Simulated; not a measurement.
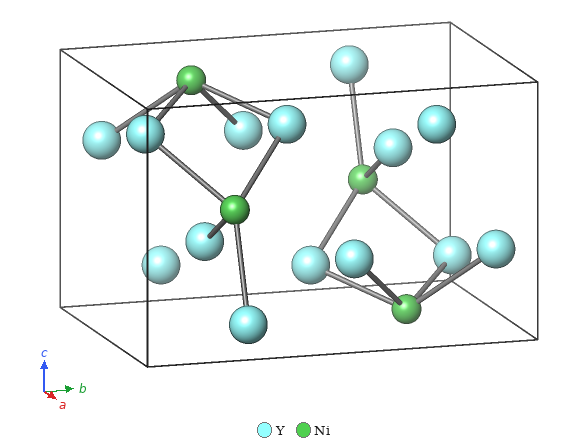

We look at a ball-and-stick model of the crystal slightly off an axis. One conventional unit cell is framed, with atoms on its boundary repeated.

Lattice: a = 6.873 Å, b = 9.813 Å, c = 6.328 Å, α = 90.00°, β = 90.00°, γ = 90.00°.

Treated as bonds: Ni–Y up to 3.10 Å (cut-off distances).

The composition is Y$_{3}$Ni.

Identify the space group.

Answer. Pnma (No. 62), with Y on 8d, Y on 4c and Ni on 4c.

What lies around Y?

Answer. Each Y has two Ni in a bent arrangement at about 2.7 to 2.8 Å.

What is the topology of the bonding, in broad terms?

Answer. The bonds build Y3Ni layers parallel to (010).

Starting structure: a structure listed in the Materials Project. Earlier steps of the study may have refined or changed the cell and positions. It was the input of a calculation with the program.

The PBE single point behind this (16 atoms in its input) took 15 s of wall time on 4 threads of Arm Neoverse V2, with a peak memory of 1.7 GiB. The host was shared, and the program was a development build.
